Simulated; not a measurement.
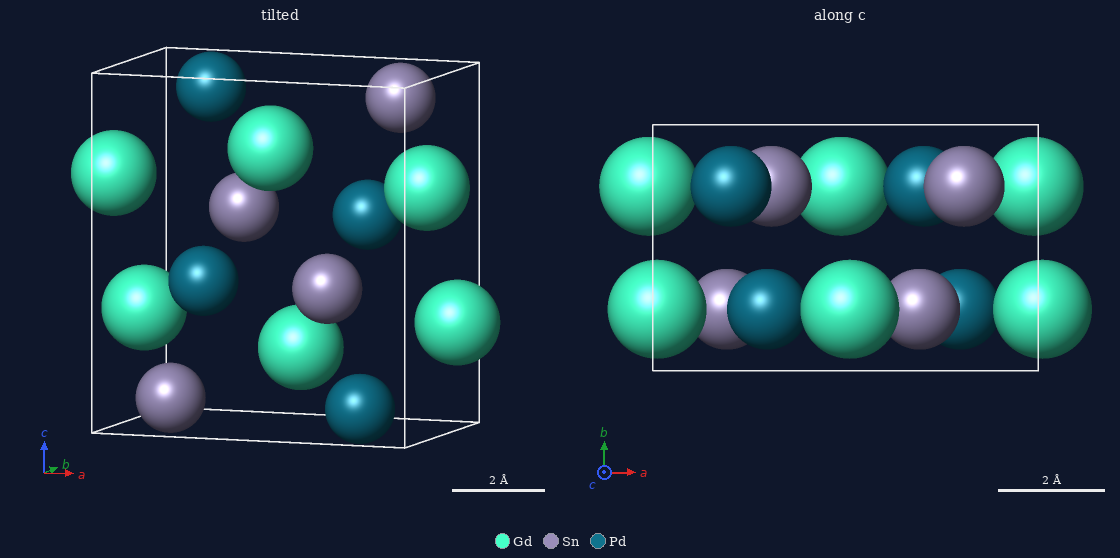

This spheres-only model is shown slightly off an axis and along the c axis. The conventional unit cell is drawn as a box.

Edges and angles: a = 7.301 Å, b = 4.659 Å, c = 7.928 Å, α = 90.00°, β = 90.00°, γ = 90.00°.

Question: Formula?

Answer: GdSnPd. The cell holds 4 Gd, 4 Sn, 4 Pd, counting shared atoms by their share.

Question: What is the space group?

Answer: Pnma (No. 62), with Gd on 4c, Sn on 4c and Pd on 4c.

The initial geometry was a structure as deposited in the Crystallography Open Database, with elements exchanged, so it need not be a known form of the compound. Earlier steps of the study, as a rule a relaxation of our own, may have changed the cell and positions, so they can lie some per cent off the listed ones. It was set up as input for a calculation with the program.

The r2SCAN single point behind this (24 atoms in its input) was stopped at its time limit after 2.6 min of wall time on 8 threads of Arm Neoverse V2, with a peak memory of 9.9 GiB. The host was shared, and the program was a development build.
